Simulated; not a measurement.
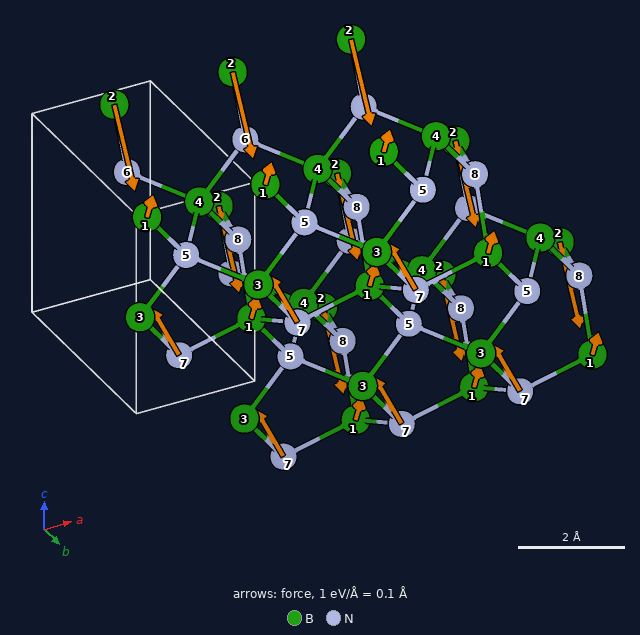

Starting geometry of crystalline BN (set up in P1) with the computed forces as orange arrows. A ball-and-stick model of the cell of the calculation, repeated 3 × 2 × 1 with one cell outlined, seen from a free direction.

All numbers below come from DFT PBEsol, scalar-relativistic, plane waves, PAW.

Input file:
```yaml
crystal:
  lattice:
    - [-2.5410113138, 0.0, 0.0]
    - [0.0, 0.0, -4.2032955032]
    - [0.0, -4.4011606982, 0.0]
  atoms:
    - { symbol: B, position: [0.9726249461, -0.0003396291, 0.3190642211] }
    - { symbol: B, position: [0.6916253776, 0.0045134341, 0.9332171186] }
    - { symbol: B, position: [0.4726249461, 0.4996603709, 0.1523975545] }
    - { symbol: B, position: [-0.0273750539, 0.4996603709, 0.6523975545] }
    - { symbol: "N", position: [0.9726249461, 0.3741263633, 0.3190642211] }
    - { symbol: "N", position: [0.4726249461, 0.3741263633, 0.8190642211] }
    - { symbol: "N", position: [0.4726249461, 0.8741263633, 0.1523975545] }
    - { symbol: "N", position: [-0.0273750539, 0.8741263633, 0.6523975545] }
basis:
  ecutwfc: 420
kpoints:
  mp_grid: { grid: [8, 6, 6] }
hamiltonian:
  xc: pbesol
scf:
  occupations: { method: gaussian, width: 0.05 }
output:
  forces: true
  stress: true
  eigenvalues: true
relax:
  adjacent_minimum: "off"
  f_tol: 0.01
  max_steps: 80
  cell: { stress_tol: 0.1 }
```

Command:
```bash
dft run input.yaml --threads 1 --pin off --max-ram 2560MiB --backend cpu --events-out ev --progress --plain --runs-dir out
```

> Is this structure relaxed? If not, where do the atoms go?

It isn't relaxed: the largest force vector, on B2, is 18.00 eV/Å. The final displacements follow the starting forces only in part (cosine between the two patterns 0.49). The atom that moves furthest is B2 (0.66 Å along [−2 0 −1]). By element the largest moves are B 0.66 Å, N 0.09 Å. The cell stays as it was. Near-neighbour distances that change, for instance: B2–N8 2.273 → 1.559 Å, B1–B2 1.842 → 2.541 Å, B2–N7 1.241 → 1.559 Å, B2–N6 1.725 → 1.574 Å. New bonds form: B2–N8 (2.27 → 1.56 Å). Bond angles that change, for instance: B1–N7–B2 81.4° → 109.2°, B2–N6–B4 134.8° → 109.8°, N7–B2–N8 132.8° → 109.2°. The space group (tolerance 0.01 Å) goes from P1 (No. 1) to P6_3mc (No. 186). The energy falls by 652 meV per atom in 6 accepted moves (7 points after the start). Largest force component: 17 eV/Å at the start, 0.00025 eV/Å at the end. The pressure goes from 20.23 to 0.00 GPa. At 1 point the geometry stayed and the basis and grid were re-selected for the new cell (energy shift of less than 0.05 meV per atom at most each time).

Timing: the PBEsol cell relaxation behind this (8 atoms in its input) needed 1.7 min on one thread of Intel Xeon Platinum 8375C (Ice Lake), with a peak memory of 0.51 GiB. The host was shared with other jobs. The program was a development build.
